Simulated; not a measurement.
System: Si₂W, space group I4/mmm (No. 139).

The given structure:
```yaml
crystal:
  lattice:
    - [0.00000, 3.20250, 0.00000]
    - [1.60125, 1.60125, -3.90787]
    - [-4.80375, 1.60125, -3.90787]
  atoms:
    - { symbol: Si, position: [0.33450, 0.99825, 0.33275] }
    - { symbol: Si, position: [0.33450, 0.49825, 0.83275] }
    - { symbol: Si, position: [0.66550, 0.50175, 0.16725] }
    - { symbol: Si, position: [0.66550, 0.00175, 0.66725] }
    - { symbol: W, position: [0.00000, 0.00000, 0.00000] }
    - { symbol: W, position: [0.00000, 0.50000, 0.50000] }
```

Displacement pattern for amplitude 1 (x, y, z for each atom, in the order of the cell):
| atom | x | y | z |
| --- | --- | --- | --- |
| Si1 | 0.00 | 0.00 | 1.00 |
| Si2 | 0.00 | 0.00 | 1.00 |
| Si3 | 0.00 | 0.00 | −1.00 |
| Si4 | 0.00 | 0.00 | −1.00 |
| W5 | 0.00 | 0.00 | 0.00 |
| W6 | 0.00 | 0.00 | 0.00 |

Computed with an electronic-structure code: a normal mode of the cell frozen into a crystal at growing amplitude, by plane-wave density functional theory with PAW datasets, free energies less that of the undisturbed cell; scalar-relativistic. Level: PBEsol, no spin polarisation.

- wave cutoff: 420 eV
- k mesh: 16×16×16
- occupations: Gaussian
- smearing width: 0.15 eV
- k shift: (0, 0, 0) (mesh steps)
- start: relaxed

What does the calculation give for the energy change and force along the mode against mode amplitude? The mode amplitude takes the values −0.3000, −0.2250, −0.1500, −0.0750, 0.0000, 0.0750, 0.1500, 0.2250, 0.2625, 0.3000 Å.

The energy rises on both sides of the starting structure, which is therefore the lowest of these points. The energy change is 3321.9 meV/cell at mode amplitude −0.3000 Å and 5330.0 meV/cell at 0.3000 Å; the lowest computed point is at mode amplitude 0.0000 Å (0.0 meV/cell), and no other minimum shows. The force along the mode falls from 21.7 eV/Å at mode amplitude −0.3000 Å to −44.5 eV/Å at 0.3000 Å, and changes sign near 0.000 Å. The harmonic force constant k (E = k x²/2 near the start) is 83.3 eV/Å².

| mode amplitude, largest move (Å) | energy change (meV/cell) | force along the mode (eV/Å) |
| --- | --- | --- |
| −0.3000 | 3321.9 | 21.7 |
| −0.2250 | 1895.3 | 16.4 |
| −0.1500 | 862.3 | 11.2 |
| −0.0750 | 223.7 | 5.8 |
| 0.0000 | 0.0 | 0.0 |
| 0.0750 | 248.2 | −6.8 |
| 0.1500 | 1071.3 | −15.5 |
| 0.2250 | 2661.6 | −27.6 |
| 0.2625 | 3837.2 | −35.4 |
| 0.3000 | 5330.0 | −44.5 |

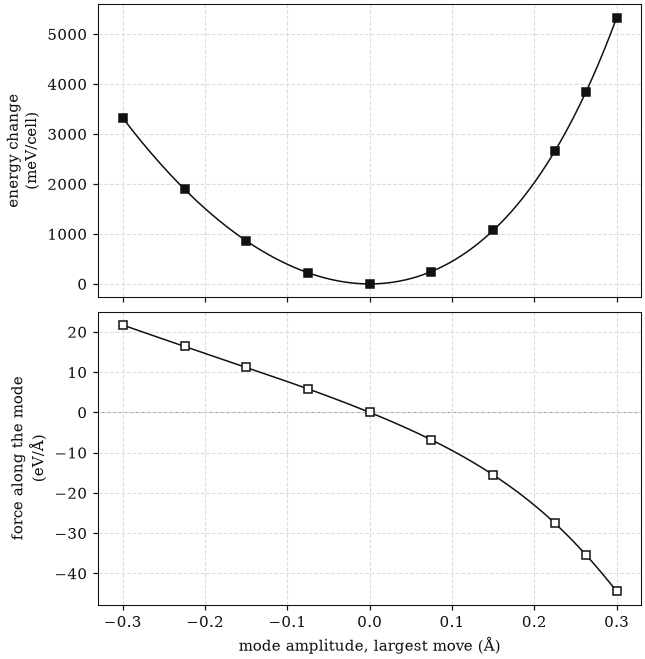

Timing: 10 of the runs behind this (PBEsol single point; inputs of 6 atoms) took 24 to 34 s of wall time each (median 27 s), on 2 threads of AMD EPYC 9R45 (Zen 5). Launch command: `dft run input.yaml --threads 2 --pin off --max-ram 5120MiB --backend cpu --events-out ev --progress --plain --runs-dir out`. The hosts were shared with other jobs. The program was a development build.
